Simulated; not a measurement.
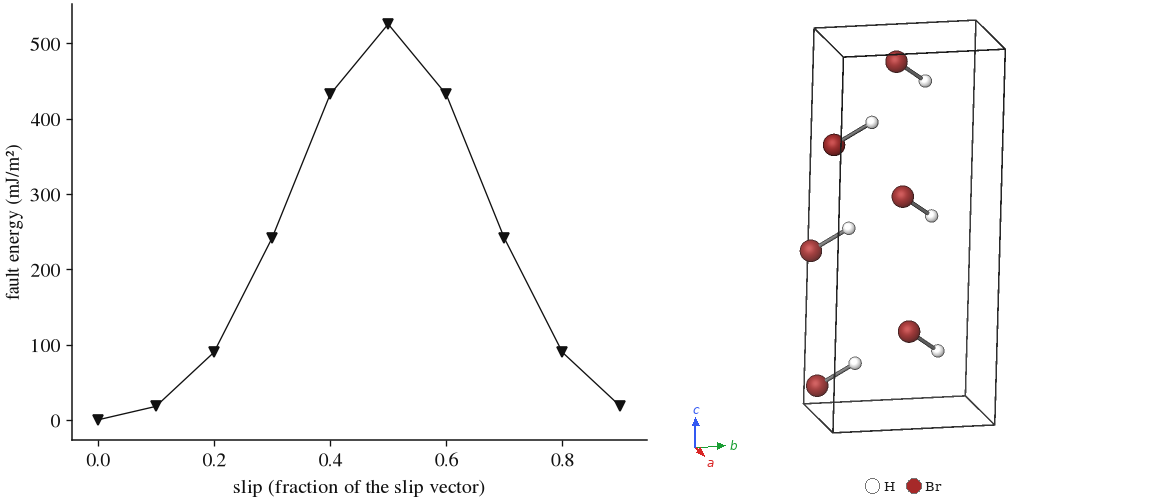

The figure shows the fault energy against slip for HBr, space group Cmc2_1 (No. 36). The cell is drawn beside the plot.

Starting cell:
```xyz
12
Lattice="-3.2980 -2.6544 0.0000 0.0000 0.0000 -5.1961 6.5960 -10.6178 0.0000" Properties=species:S:1:pos:R:3 pbc="T T T"
H    -1.0992   -3.3290   -1.0005
H     2.1988   -5.9834   -1.0005
H     2.1988  -11.2923   -1.0005
H     5.4968   -9.0588   -3.5985
H    -1.0992   -3.7499   -3.5985
H     2.1988   -6.4043   -3.5985
Br   -1.0992   -2.2814   -5.1257
Br    2.1988   -4.9358   -5.1257
Br    2.1988  -10.2447   -5.1257
Br    5.4968  -10.1063   -2.5276
Br   -1.0992   -4.7975   -2.5276
Br    2.1988   -7.4519   -2.5276
```

Computed with an electronic-structure code: rigid slide of a crystal across a plane by tilting cell vector c, one fault a cell, unrelaxed, by plane-wave density functional theory with PAW datasets, free energies less that of the undisturbed cell; scalar-relativistic. Level: PBEsol, no spin polarisation.

```json
{"setting": "wave cutoff", "value": "420 eV"}
{"setting": "k mesh", "value": "5×5×2"}
{"setting": "occupations", "value": "Gaussian"}
{"setting": "smearing width", "value": "0.05 eV"}
{"setting": "k shift", "value": "(0, 0, 0) (mesh steps)"}
{"setting": "start", "value": "relaxed"}
{"setting": "height of the cut", "value": "0 (fraction of cell vector c)"}
{"setting": "slip vector", "value": "(0, 1) (multiples of cell vectors a and b)"}
```

The points at slip 0.6, 0.7, 0.8 and 0.9 follow from computed ones by symmetry.

From this curve and the settings, what does the calculation give for the shear traction and gap on the k mesh at the same points?

The shear traction goes from 0.00 GPa at slip 0.0 to −0.76 GPa at 0.9, not monotonically, with a high of 3.61 GPa at 0.3 and a low of −3.61 GPa at 0.7. The gap on the k mesh stays open and runs from 4.776 eV at slip 0.0 to 4.771 eV at 0.9, with its least value, 4.293 eV, at 0.5.

```csv
slip (fraction of the slip vector),shear traction (GPa),gap on the k mesh (eV)
0.0,0.00,4.776
0.1,0.76,4.771
0.2,2.12,4.755
0.3,3.61,4.581
0.4,3.25,4.377
0.5,0.00,4.293
0.6,-3.25,4.377
0.7,-3.61,4.581
0.8,-2.12,4.755
0.9,-0.76,4.771
```

Keep in mind: odd k mesh can miss points on the zone edge.

Cost: 6 of the runs behind this (PBEsol single point; inputs of 12 atoms) took 2.6 to 3.4 s of wall time each (median 2.9 s), on 2 threads of AMD EPYC 9R45 (Zen 5). Launch command: `dft run input.yaml --threads 2 --pin off --max-ram 5120MiB --backend cpu --events-out ev --progress --plain --runs-dir out`. The hosts were shared with other jobs. The program was a development build.
